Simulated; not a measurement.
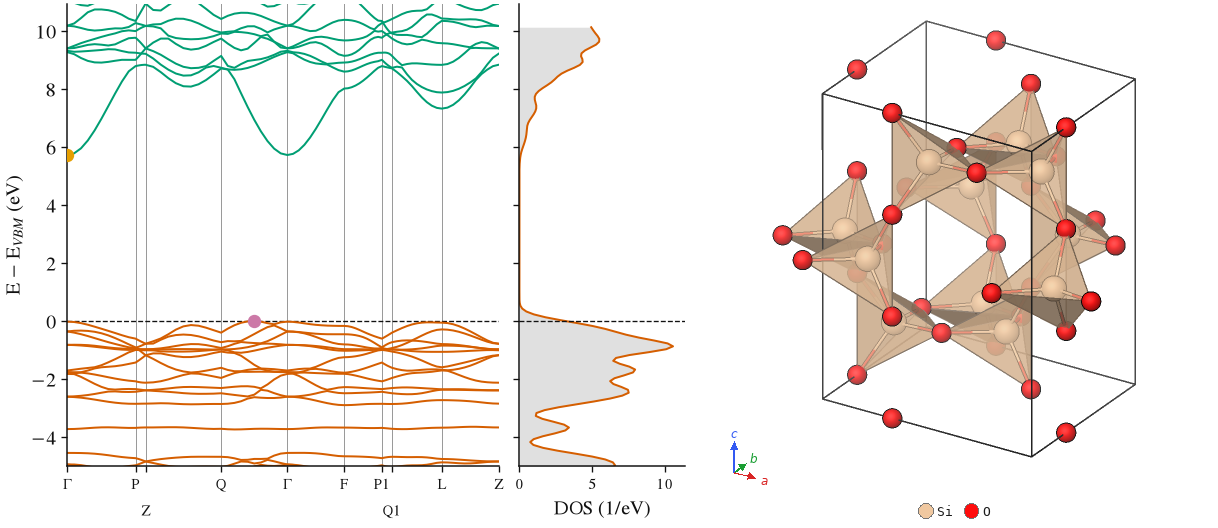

Describe the figure.

Band structure and density of states of SiO₂, space group R32 (No. 155), 9 atoms in the primitive cell (a = 7.951 Å, c = 7.850 Å (hexagonal axes)), beside the structure. Method: PBEsol, built-in PAW, no spin polarisation, no spin-orbit coupling, 5×5×5 k mesh, 420 eV cutoff, Fermi-Dirac smearing of 0.05 eV. Energies are counted from the top of the valence band. The path runs straight from each named point to the next. The DOS curve is built from the levels of the k mesh with Gaussians 0.55 eV wide, which also blur the band edges; ripples of that width can come from the mesh.

The bands leave a gap. The gap along this path is 5.72 eV, from the valence-band top between Q and Γ to the conduction-band bottom at Γ; the smallest direct gap, at Γ, is only slightly larger at 5.74 eV. At Γ the top valence band lies only 0.02 eV lower. The top valence band spans 0.8 eV and the lowest conduction band 3.1 eV. The direct gaps are 9.39 eV at P1, 8.18 eV at F and 9.62 eV at Z. Within the window shown, the tallest peak of the filled states lies 0.9 eV under the valence-band top, at about 11 states per eV and cell.

The PAW data sets were made with another functional. LDA, GGA and most meta-GGA functionals understate gaps. The usual form of SiO2 is α-quartz. In reduced coordinates of the cell that was run, P is (0.442, −0.558, 0.442), Z is (0.5, −0.5, 0.5), Q is (0.383, 0.383, 0.383), F is (0.5, −0.5, 0), P1 is (0.558, −0.442, −0.442), Q1 is (0.617, −0.383, −0.383) and L is (0.5, 0, 0).

Cost: the PBEsol band structure behind this (9 atoms in its input) needed 23 s of wall time on 4 threads of Arm Neoverse N1. Command: `dft run input.yaml --threads 4 --pin off --max-ram 11264MiB --backend cpu --events-out ev --progress --plain --runs-dir out`. The host was shared, so the time is rough. The program was a development build.
